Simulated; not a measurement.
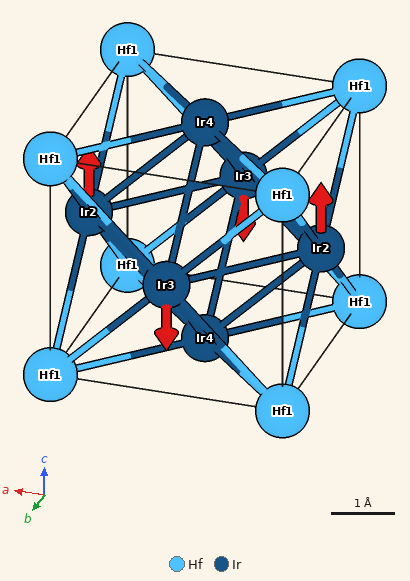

Normal modes of solid HfIr$_{3}$, space group Pm-3m (No. 221), at the zone centre. The optical levels lie at 136 (×3), 144 (×3), 182 (×3) cm⁻¹. One mode is drawn. The red arrows are the displacements of the atoms (eigenvector over the root of the mass), of arbitrary overall length and sign. The picture is a ball-and-stick view of the cell of the calculation, seen from a free direction.

Level of theory: DFT LDA, scalar-relativistic, plane waves, PAW. Settings: plane-wave cutoff 420 eV; k-point mesh 12 × 12 × 12; occupations fermi dirac; smearing width 0.15 eV; no spin polarisation.

The frequencies depend somewhat on the k-mesh and the smearing.

Q: To which level does it belong?

A: The level at 144 cm⁻¹. This is the T₂u mode (triply degenerate; one member of the set is drawn), optical level 2 of 3, counted from below, silent by symmetry (neither infrared- nor Raman-active). The Hf atoms stay at rest; all motion is along c; atoms of one kind move against one another, with no net shift of their sublattice.

A run of the LDA phonon calculation behind this took 10 min of wall time on one thread of Arm Neoverse V2, with a peak memory of 2.1 GiB. The command was `dft run input.yaml --threads 1 --pin off --max-ram 3072MiB --backend cpu --events-out ev --progress --plain --runs-dir out`. The host was shared with other jobs. The program was a development build.
